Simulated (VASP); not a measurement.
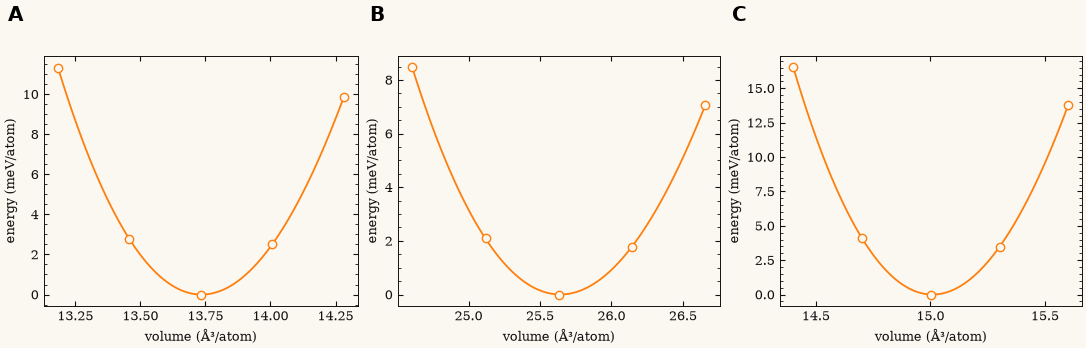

Each panel shows the energy against volume for one of these solids: SnSe, Fm-3m (No. 225); TiMo, Cmmm (No. 65); TiSi, Cmmm (No. 65).

How it was computed, with VASP 6.6.1: plane-wave DFT, no spin polarisation; energies at scaled volumes of the given cell, shape and fractions fixed, counted from the fit's minimum, third-order Birch-Murnaghan fit. Level: LDA.

**Match the panels to the solids.**

A is TiSi (energy from 0.00 meV/atom to 11.33 meV/atom, V0 13.73 Å³/atom, B0 154 GPa); B is SnSe (energy from 0.00 meV/atom to 8.47 meV/atom, V0 25.64 Å³/atom, B0 60.3 GPa); C is TiMo (energy from 0.00 meV/atom to 16.52 meV/atom, V0 15.01 Å³/atom, B0 201 GPa).

For TiMo, limits of the calculation: the atomic fractions, and in a volume scan the shape, are frozen while scaling, which makes layered, chain and framework solids too stiff.

For TiSi, limits of the calculation: the atomic fractions, and in a volume scan the shape, are frozen while scaling, which makes layered, chain and framework solids too stiff.

Timing: 18 timed runs behind this (LDA equation of state; inputs of 2 atoms) took 14 s to 6.5 min of wall time each (median 26 s), on one MPI rank of Intel Xeon Platinum 8259CL (Skylake/Cascade Lake) or Intel Xeon Platinum 8488C (Sapphire Rapids). Launch command: `mpirun -np 1 vasp_std > vasp.out`. The hosts were shared, so the times are rough.
